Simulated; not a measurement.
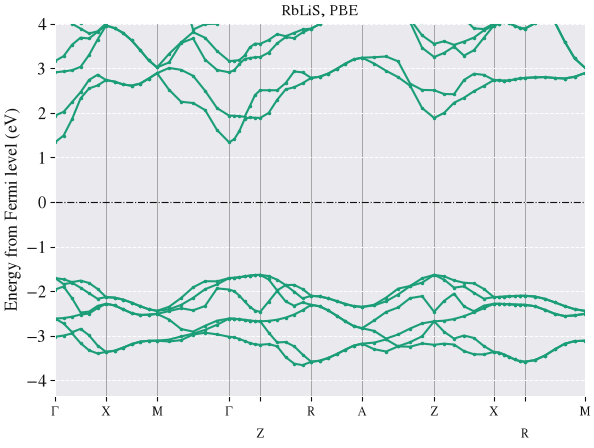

Band structure. Energies are counted from the Fermi level. The path runs straight from each named point to the next. The path has few k points, so lines between them are rough.

### Which Bravais lattice do the labels of the path belong to?

A primitive tetragonal lattice: the path Γ–X–M–Γ–Z–R–A–Z–X–R–M runs through the special points of its Brillouin zone.

The material is RbLiS, space group P4/nmm (No. 129), 6 atoms in the cell, a database entry, rescaled.

DFT with PBE, PAW plane waves, no spin polarisation, 6×6×4 k mesh, 420 eV cutoff, Fermi-Dirac smearing of 0.1 eV.

### Metal, semiconductor or insulator, and what is the gap?

The material is gapped. The gap along this path is 2.97 eV and indirect, from the valence-band top at Z to the conduction-band bottom at Γ; the smallest direct gap is 3.05 eV, at Γ.

### What are the direct gaps at A, Γ and Z?

The direct gaps are 5.59 eV at A, 3.05 eV at Γ and 3.52 eV at Z.

Run time: the run behind this (6 atoms in its input) needed 72 s on one thread (processor not recorded). The program was a development build.
